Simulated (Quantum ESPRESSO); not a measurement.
# Relax calculation of SiO2

- system: SiO2 (P1, 12 atoms in the cell)
- method: Kohn-Sham DFT of a periodic cell, BLYP, unnamed-code NC SR PBE (Quantum ESPRESSO 7.5)

The structure derives from an entry of the Crystallography Open Database.

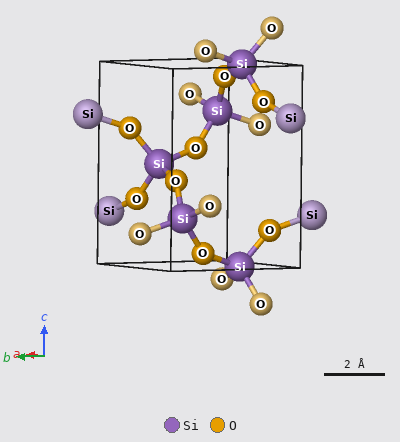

*The structure as given in the input (ball-and-stick view of the cell of the calculation, seen at an oblique angle; neighbours outside the cell are drawn fainter). An atom can appear more than once, as a periodic image.*

Near neighbours in the periodic cell (some may lie outside the picture): Si has 4 O at 1.57 to 1.63 Å; O has 2 Si at 1.57 to 1.63 Å.

Input
```
&CONTROL
  calculation = 'relax'
  prefix = 'pwscf'
  outdir = './tmp'
  pseudo_dir = './pseudo'
  tprnfor = .true.
  disk_io = 'low'
  nstep = 30
  forc_conv_thr = 0.0004
  etot_conv_thr = 1d-05
/
&SYSTEM
  ibrav = 0
  nat = 12
  ntyp = 2
  ecutwfc = 91
  nbnd = 43
  input_dft = 'blyp'
  occupations = 'smearing'
  smearing = 'mp'
  degauss = 0.00999582
  ispin = 2
/
&ELECTRONS
  conv_thr = 2.4d-09
  electron_maxstep = 75
  mixing_beta = 0.5
/
&IONS
  ion_dynamics = 'bfgs'
/
ATOMIC_SPECIES
Si    28.0850 Si.upf
O     15.9990 O.upf
CELL_PARAMETERS angstrom
   4.9908110000    0.0152810000   -0.0585040000
   0.0152810000    5.0382180000    0.0165080000
  -0.0817670000    0.0230720000    6.8742500000
ATOMIC_POSITIONS crystal
Si     0.7989700000    0.2010300000    0.7500000000
Si     0.7010300000    0.7010300000    0.5000000000
Si     0.2010300000    0.7989700000    0.2500000000
Si     0.2989700000    0.2989700000    0.0000000000
O      0.1034700000    0.2398900000    0.8218700000
O      0.2601100000    0.6034700000    0.0718700000
O      0.8965300000    0.7601100000    0.3218700000
O      0.7398900000    0.3965300000    0.5718700000
O      0.6034700000    0.2601100000    0.9281300000
O      0.7601100000    0.8965300000    0.6781300000
O      0.3965300000    0.7398900000    0.4281300000
O      0.2398900000    0.1034700000    0.1781300000
K_POINTS automatic
3 3 2 0 0 0
```

Run on 1 thread of INTEL XEON PLATINUM @ 2.30GHz (Emerald Rapids), 24 GiB of memory available, shared host.

Command:
```bash
OMP_NUM_THREADS=1 pw.x -in pw.in > pw.out
```

Log
```
This program is part of the open-source Quantum ESPRESSO suite
     for quantum simulation of materials; please cite
         "P. Giannozzi et al., J. Phys.:Condens. Matter 21 395502 (2009);
         "P. Giannozzi et al., J. Phys.:Condens. Matter 29 465901 (2017);
         "P. Giannozzi et al., J. Chem. Phys. 152 154105 (2020);
          URL
     in publications or presentations arising from this work. More details at

 %%%%%%%%%%%%%%%%%%%%%%%%%%%%%%%%%%%%%%%%%%%%%%%%%%%%%%%%%%%%%%%%%%%%%%%%%%%%%%
     Error in routine  read_namelists (1):
      bad line in namelist &system: "  ispin = 2" (error could be in the previous line)
 %%%%%%%%%%%%%%%%%%%%%%%%%%%%%%%%%%%%%%%%%%%%%%%%%%%%%%%%%%%%%%%%%%%%%%%%%%%%%%

     stopping ...
```

Outcome

```tsv
quantity	value
outcome	refused by the program
space group (tolerance 0.01 Å)	P1 (1)
```

Diagnosis

Some settings of this run were drawn to be unusual or wrong (ispin set to 2). The program refused the input: “read_namelists (1): bad line in namelist &system: "  ispin = 2" (error could be in the previous line)”

Timing: the BLYP relaxation behind this (12 atoms in its input) lasted 0.01 s of wall time on one thread of Intel Xeon Platinum 8581C (Emerald Rapids). The machine was shared with other jobs, which can slow a run.
